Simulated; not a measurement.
## Single-point calculation, with input and output: SnO2

SnO2 (Pa-3, 12 atoms in the cell), computed with DFT LDA, scalar-relativistic, plane waves, PAW, no spin polarisation.

The structure derives from a Materials Project entry.

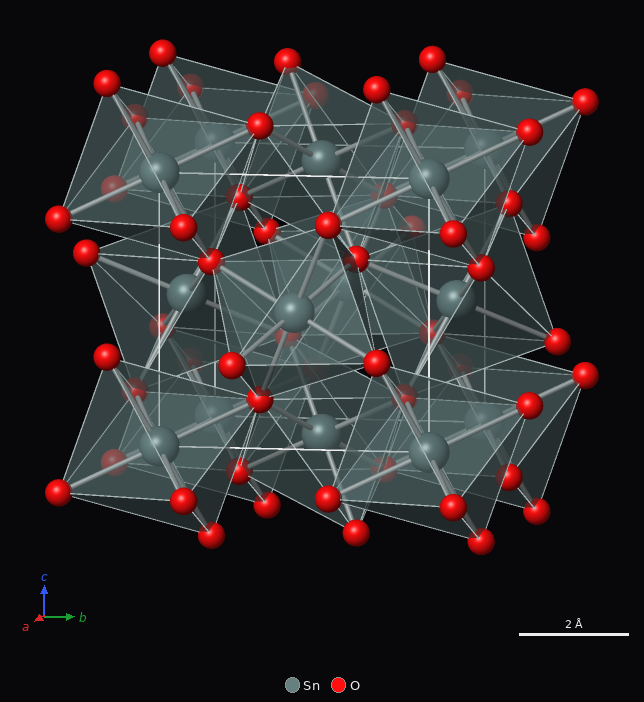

*The input geometry (polyhedral view of the cell of the calculation, seen slightly off an axis; polyhedra are completed across the faces of the cell).*

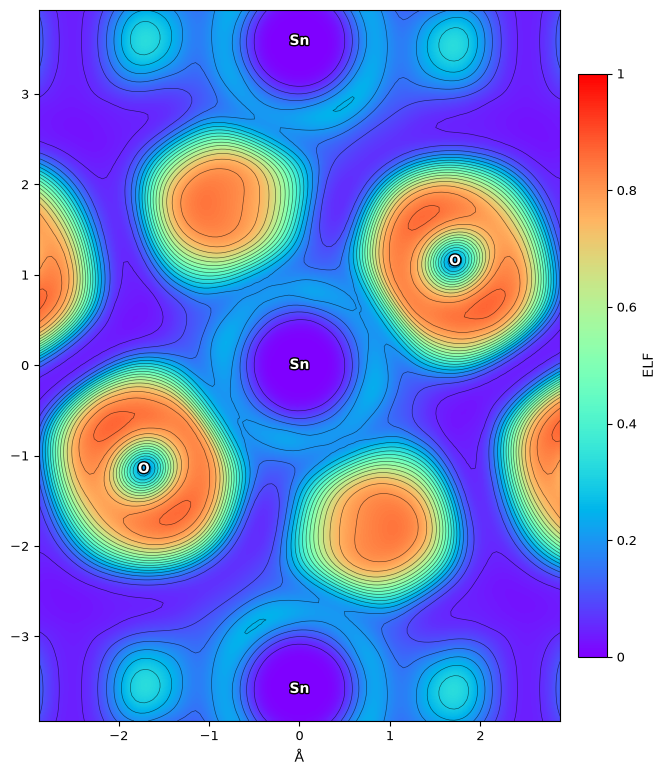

*ELF on the (101) plane of the conventional cell.*

Atoms in the plane: Sn and O. Sn–O (2.07 Å): the ELF is about 0.25 at the midpoint. In a PAW calculation such maps are meaningful between the atoms, not at the nuclei.

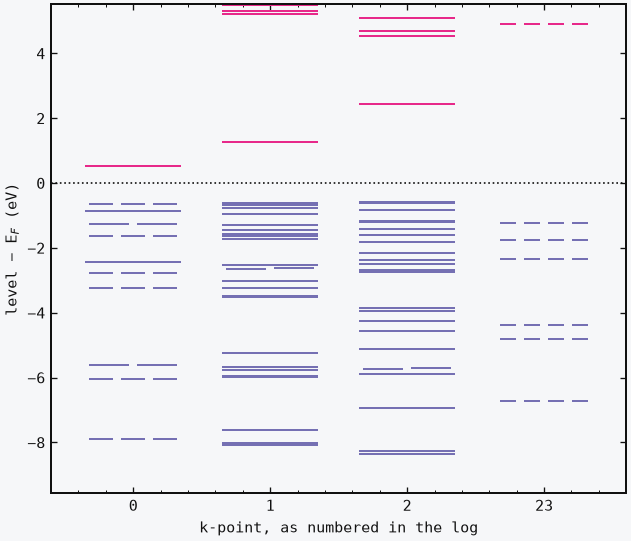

*Kohn–Sham levels near the Fermi level (dotted) at the few k-points that the log prints; levels within 0.02 eV of each other stand side by side.*

Among these points the highest filled and lowest empty levels are 1.12 eV apart; the gap on the full mesh, 1.09 eV, has an edge at a point that isn't printed.

The input that produced these results follows, with the program's output.

## Input
```yaml
crystal:
  lattice:
    - [5.0679172417, 0.0, 0.0]
    - [0.0, 5.0679172417, 0.0]
    - [0.0, 0.0, 5.0679172417]
  atoms:
    - { symbol: Sn, position: [0.0, 0.5, 0.5] }
    - { symbol: Sn, position: [0.5, 0.5, 0.0] }
    - { symbol: Sn, position: [0.5, 0.0, 0.5] }
    - { symbol: Sn, position: [0.0, 0.0, 0.0] }
    - { symbol: O, position: [0.3396403698, 0.1603596302, 0.8396403698] }
    - { symbol: O, position: [0.1603596302, 0.8396403698, 0.3396403698] }
    - { symbol: O, position: [0.8396403698, 0.3396403698, 0.1603596302] }
    - { symbol: O, position: [0.6603596302, 0.6603596302, 0.6603596302] }
    - { symbol: O, position: [0.3396403698, 0.3396403698, 0.3396403698] }
    - { symbol: O, position: [0.1603596302, 0.6603596302, 0.8396403698] }
    - { symbol: O, position: [0.8396403698, 0.1603596302, 0.6603596302] }
    - { symbol: O, position: [0.6603596302, 0.8396403698, 0.1603596302] }
basis:
  ecutwfc: 420
kpoints:
  mp_grid: { grid: [6, 6, 6] }
hamiltonian:
  xc: lda
scf:
  occupations: { method: gaussian, width: 0.05 }
output:
  forces: true
  stress: true
  eigenvalues: true
  write_density: true
  write_potential: true
  elf: true
  volumetric_format: npy
```

Command:
```bash
dft run input.yaml --threads 2 --pin off --max-ram 5120MiB --backend cpu --events-out ev --progress --plain --runs-dir out
```

## Log
```
Engine: dft, x86_64-unknown-linux-gnu
Pseudopotentials: kind: paw
Pseudopotential: Sn, paw, valence charge 14, recommended cutoff 420 eV (normal), Sn.paw
Pseudopotential: O, paw, valence charge 6, recommended cutoff 420 eV (normal), O.paw
Functional definition: SPW92
  exchange = slater_x
  correlation = pw_c
Crystal: 12 atoms, lattice volume = 130.163 Å³
Basis set: ecut = 420 eV, 2517 PW (Γ)
Bands: 64, of which v1, the nominal top of the filled ones, is band 52 counted from 1 (51 counted from 0)
Symmetry: 24 space group operations
Space group: Pa-3 (ITA 205), of the structure as read, at distance tolerance 5.1e-5 Å
k-points: 24 of 216
Non-local potential: Sn, projectors of the file, l = 0: 2, l = 1: 2, l = 2: 2, l = 3: 2
Non-local potential: O, projectors of the file, l = 0: 2, l = 1: 2, l = 2: 1
PAW form: soft (Blöchl's): semilocal exchange-correlation on the pseudo side does not see the compensation charge
PAW frozen core: Sn, regenerated for the run's functional, and the local potential with it (the file was generated under x = pbe(κ = 0.804, μ = 0.2195149727645171), c = pbe(β = 0.06672455060314922))
PAW frozen core: O, regenerated for the run's functional, and the local potential with it (the file was generated under x = pbe(κ = 0.804, μ = 0.2195149727645171), c = pbe(β = 0.06672455060314922))
PAW one-centre angular grid: Sn, 590 points (default); XC on 64 Gauss nodes
PAW one-centre angular grid: O, 110 points (default); XC on 64 Gauss nodes
Initial density: superposition of atomic densities (neutral atoms: chi_scale 0, normalization atom), corrected by the library's trained network
Initial wavefunctions: pseudopotential atomic-orbital guess
Functional: x = slater, c = lda
SCF iter   1: F=—  HF=-27960.006034 eV  |F-HF|=—  |Δ(HF+E_count)|=         —  Δρ=2.08e-2  dr2=4.60e-1  ethr=1.77e-3  ⟨swp⟩=6.1  Hψ=6338  notcnv=0  defer=25
preconditioner: auto → Resta (q_TF=auto, 2.628 Å⁻¹)  ε∞=4.0  [insulator: Δε(μ)=0.930 eV  Ē_g=19.221 eV  σ=0.050 eV  W_gap=1.00  n_scr=32 (ndim 8)  ℏωp=33.2 eV  f_vac=0.000  D(μ)=0.00/eV (n_scr^D=0)  ε∞_Penn≈4.0]
SCF iter   2: F=—  HF=-27959.887692 eV  |F-HF|=—  |Δ(HF+E_count)|=   1.18e-1  Δρ=7.82e-3  dr2=6.93e-2  ethr=4.42e-4  ⟨swp⟩=3.0  Hψ=2512  notcnv=0  defer=176
SCF iter   3: F=—  HF=-27959.867665 eV  |F-HF|=—  |Δ(HF+E_count)|=   2.00e-2  Δρ=1.57e-3  dr2=2.06e-3  ethr=6.66e-5  ⟨swp⟩=2.4  Hψ=2327  notcnv=0  defer=176
SCF iter   4: F=—  HF=-27959.867145 eV  |F-HF|=—  |Δ(HF+E_count)|=   5.20e-4  Δρ=1.92e-4  dr2=2.60e-5  ethr=1.98e-6  ⟨swp⟩=2.3  Hψ=2051  notcnv=0  defer=176
SCF iter   5: F=—  HF=-27959.867131 eV  |F-HF|=—  |Δ(HF+E_count)|=   1.42e-5  Δρ=5.88e-5  dr2=2.05e-6  ethr=2.50e-8  ⟨swp⟩=2.5  Hψ=2617  notcnv=0  defer=176
SCF iter   6: F=—  HF=-27959.867131 eV  |F-HF|=—  |Δ(HF+E_count)|=   8.04e-7  Δρ=1.03e-5  dr2=1.04e-7  ethr=1.97e-9  ⟨swp⟩=2.7  Hψ=2651  notcnv=0  defer=176
SCF iter   7: F=-27959.867131 eV  HF=-27959.867131 eV  |F-HF|=5.09e-10  |Δ(HF+E_count)|=   1.44e-8  Δρ=9.76e-7  dr2=1.15e-9  ethr=9.62e-11  ⟨swp⟩=15.3  Hψ=11272  notcnv=0
SCF 1 converged in 7 iterations: F = -27959.867131 eV  dr2 = 1.15e-9
  greatest PAW one-centre occupation: 0.997 electrons in one spin orbital (limit 2), on the Sn atom at site 1 (counted from 0), in its partial waves of l = 2
SCF converged after 7 iterations
Free energy (F): -27959.867131 eV
Harris-Foulkes:  -27959.867131 eV  (|F-HF|=5.09e-10)
Internal energy: -27959.867131 eV  (E = F + TS)
E sigma→0 (E₀):  -27959.867131 eV
Fermi energy:    11.252385 eV
--- Per-component energies (eV) ---
  E_band       = -88.575236
  E_kinetic    = 2164.753839
  E_local      = -4751.124698  (includes V_loc(G=0)·N_el)
  E_nonlocal   = 301.637111
  E_hartree    = 2557.289886
  E_xc         = -2086.086579
  E_vxc        = -1131.555919  (∫ρ·V_xc dr)
  E_paw        = -17203.573242  (= ΣΔE_a)
  E_vpaw       = -1786.886362  (= ΣTr[D̂ρ^β])
  E_aug_tail   = 0.020052  (compensation charges beyond the density's cutoff)
  E_ewald      = -8945.258466
  E_core_change = 2.474965  (= ΣΔE_core)
  E_smearing   = -0.000000  (= −TS)
  E_closure    = -0.000000  (closes the sum)
  Σ components = -27959.867131   (vs F -27959.867131, Δ=0.00e0)
--- Forces (eV/Å), atoms counted from 1 ---
  atom   1  Sn     0.00000000     0.00000000    -0.00000000
  atom   2  Sn     0.00000000     0.00000000     0.00000000
  atom   3  Sn     0.00000000    -0.00000000    -0.00000000
  atom   4  Sn     0.00000000    -0.00000000     0.00000000
  atom   5  O      0.00027572    -0.00027572     0.00027572
  atom   6  O     -0.00027572     0.00027572     0.00027572
  atom   7  O      0.00027572     0.00027572    -0.00027572
  atom   8  O     -0.00027572    -0.00027572    -0.00027572
  atom   9  O      0.00027572     0.00027572     0.00027572
  atom  10  O     -0.00027572    -0.00027572     0.00027572
  atom  11  O      0.00027572    -0.00027572    -0.00027572
  atom  12  O     -0.00027572     0.00027572    -0.00027572
  max |Σ_I F_I| component: 3.42e-17 eV/Å
--- Stress (GPa, compression-positive) ---
        0.006354      -0.000000       0.000000
       -0.000000       0.006354       0.000000
        0.000000       0.000000       0.006354
  P = ⅓ Tr σ = 0.0064 GPa (0.064 kbar)
--- Band table (eV; the first three rows and the last of 24) ---
  k-point 0: bands = ["-10.0698", "-10.0698", "-10.0698", "-9.2201", "-9.2201", "-9.2201", "-9.1529", "-9.1529", "-9.1239", "-9.0693", "-9.0693", "-9.0693", "-8.9990", "-8.9990", "-8.9990", "-8.9151", "-8.9151", "-8.9112", "-8.9112", "-8.9112", "-8.1678", "-6.3291", "-6.3291", "-6.3291", "-5.1972", "-4.2743", "-4.2743", "-4.2743", "3.3710", "3.3710", "3.3710", "5.2161", "5.2161", "5.2161", "5.6333", "5.6333", "8.0163", "8.0163", "8.0163", "8.4860", "8.4860", "8.4860", "8.8125", "9.6152", "9.6152", "9.6152", "10.0056", "10.0056", "10.4020", "10.6144", "10.6144", "10.6144", "11.7942", "16.9162", "16.9162", "16.9162", "18.3477", "18.3477", "18.3477", "19.3722", "19.3722", "19.3722", "19.7731", "22.2908"]
  k-point 1: bands = ["-10.0345", "-10.0320", "-10.0249", "-9.2660", "-9.2524", "-9.2361", "-9.2121", "-9.1527", "-9.1080", "-9.0773", "-9.0629", "-9.0629", "-9.0213", "-9.0124", "-9.0011", "-8.9333", "-8.9198", "-8.9180", "-8.9179", "-8.9134", "-8.0919", "-6.5144", "-6.1912", "-6.1589", "-5.1793", "-4.3808", "-4.3391", "-4.3004", "3.1642", "3.2393", "3.6207", "5.2637", "5.3160", "5.4849", "5.5889", "6.0254", "7.7501", "7.7720", "8.0039", "8.2177", "8.6137", "8.6329", "8.7240", "9.5402", "9.6081", "9.6950", "9.8077", "9.9522", "10.2896", "10.4988", "10.5768", "10.6358", "12.5283", "16.4571", "16.5598", "16.7603", "18.4489", "18.5623", "18.8173", "19.3221", "19.4301", "19.6857", "19.7559", "21.8684"]
  k-point 2: bands = ["-9.9435", "-9.9373", "-9.8939", "-9.4485", "-9.3828", "-9.3721", "-9.1920", "-9.1565", "-9.0900", "-9.0749", "-9.0575", "-9.0497", "-9.0261", "-9.0212", "-9.0027", "-8.9614", "-8.9379", "-8.9349", "-8.9230", "-8.9186", "-7.8510", "-6.9550", "-5.8499", "-5.7307", "-5.2121", "-4.7068", "-4.4545", "-4.3720", "2.8845", "2.9804", "4.3265", "5.3672", "5.5176", "5.5374", "6.1428", "6.7025", "7.0048", "7.3035", "7.3876", "8.4988", "8.5622", "8.7449", "8.8682", "9.0817", "9.4263", "9.6522", "9.8407", "10.0516", "10.0741", "10.4185", "10.6237", "10.6764", "13.7038", "15.7989", "15.9376", "16.3411", "18.5441", "18.6636", "19.2411", "19.6656", "19.6715", "20.0354", "20.3836", "21.1375"]
  k-point 23: bands = ["-9.9273", "-9.9273", "-9.9273", "-9.9273", "-9.1834", "-9.1834", "-9.1834", "-9.1834", "-9.0834", "-9.0834", "-9.0834", "-9.0834", "-8.9531", "-8.9531", "-8.9531", "-8.9531", "-8.9346", "-8.9346", "-8.9346", "-8.9346", "-6.3356", "-6.3356", "-6.3356", "-6.3356", "-5.2103", "-5.2103", "-5.2103", "-5.2103", "4.5267", "4.5267", "4.5267", "4.5267", "6.4555", "6.4555", "6.4555", "6.4555", "6.8633", "6.8633", "6.8633", "6.8633", "8.9209", "8.9209", "8.9209", "8.9209", "9.5042", "9.5042", "9.5042", "9.5042", "10.0358", "10.0358", "10.0358", "10.0358", "16.1732", "16.1732", "16.1732", "16.1732", "18.2407", "18.2407", "18.2407", "18.2407", "22.0064", "22.0064", "22.0064", "22.0064"]
```

## Key numbers

| quantity | value |
| --- | --- |
| outcome | converged |
| space group (tolerance 0.01 Å) | Pa-3 (205) |
| electrons treated | 104 |
| free energy | −27959.8671 eV |
| Fermi energy | 11.252 eV |
| gap on the k-point mesh | 1.09 eV |
| pressure | 0.01 GPa |
| largest force (length of the vector) | under 0.001 eV/Å |
| hardware | 2 threads of Intel Xeon @ 2.50GHz (Skylake/Cascade Lake), 189 GiB of memory available, shared host |
| wall time | 20 s (CPU time 36 s) |
| peak memory | 0.52 GiB |
